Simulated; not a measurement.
Input

```
crystal:
  lattice:
    - [4.0363944497, 0.0, 0.0]
    - [-2.0181972249, 3.4956201332, 0.0]
    - [0.0, 0.0, 32.6639201529]
  atoms:
    - { symbol: Se, position: [0.0, 0.0, 0.2602259606] }
    - { symbol: In, position: [0.6666666667, 0.3333333333, 0.2994959592] }
    - { symbol: In, position: [0.6666666667, 0.3333333333, 0.3850072874] }
    - { symbol: Se, position: [0.0, 0.0, 0.4243396077] }
    - { symbol: Se, position: [0.6666666667, 0.3333333333, 0.5144307545] }
    - { symbol: In, position: [0.3333333333, 0.6666666667, 0.553700753] }
    - { symbol: In, position: [0.3333333333, 0.6666666667, 0.6392120813] }
    - { symbol: Se, position: [0.6666666667, 0.3333333333, 0.6785444016] }
    - { symbol: Pt, position: [0.0, 0.0, 0.7109961096], spin: 2.0 }
basis:
  ecutwfc: 420
kpoints:
  mp_grid: { grid: [9, 9, 1] }
hamiltonian:
  xc: pbe
  dispersion: d3bj
scf:
  occupations: { method: gaussian, width: 0.05 }
output:
  forces: true
  eigenvalues: true
  populations: true
  write_density: true
  write_potential: true
  elf: true
  volumetric_format: npy
magnetization:
  spin_polarized: true
relax:
  adjacent_minimum: "off"
  f_tol: 0.03
  max_steps: 70
  constraints: [{ sites: [0, 1, 2, 3] }]
efield:
  axis: 3
  dipole_correction: true
  ramp_width: 0.04
```

Command:

```sh
dft run input.yaml --threads 2 --pin off --max-ram 5120MiB --backend cpu --events-out ev --progress --plain --runs-dir out
```

The fields are those of the run's last geometry, not of the input's.

The program warned that a starting moment wasn't kept; spin-polarised, but the moments vanished.

All numbers below come from DFT PBE+D3(BJ), scalar-relativistic, plane waves, PAW.

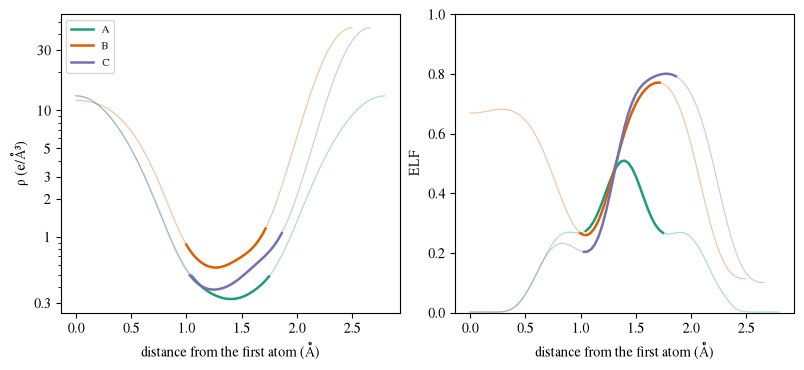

In$_{4}$PtSe$_{4}$ (slab). Valence charge density (pseudo) and electron localisation function along straight lines between neighbouring atoms. Thin, pale parts lie inside the atomic spheres.

Core electrons are frozen (PAW), and the valence fields are smoothed inside the atomic spheres.

### Which curve belongs to which contact (In–In, In–Se and Pt–Se)? The first atom named is at distance zero.

Curve A: In–In (2.79 Å): ρ at the midpoint is about 0.32 e/Å³; the ELF reaches about 0.50 near the midpoint. Curve B: Pt–Se (2.49 Å): ρ is about 0.57 e/Å³ halfway; the ELF is about 0.40 at the midpoint. Curve C: In–Se (2.66 Å): ρ is about 0.39 e/Å³ halfway; the ELF is about 0.50 at the midpoint.

Time and hardware: the PBE+D3(BJ) relaxation behind this (9 atoms in its input) took 7.3 min of wall time on 2 threads of Intel Xeon 6975P-C (Granite Rapids), with a peak memory of 1.3 GiB. The host was shared, and the program was a development build.
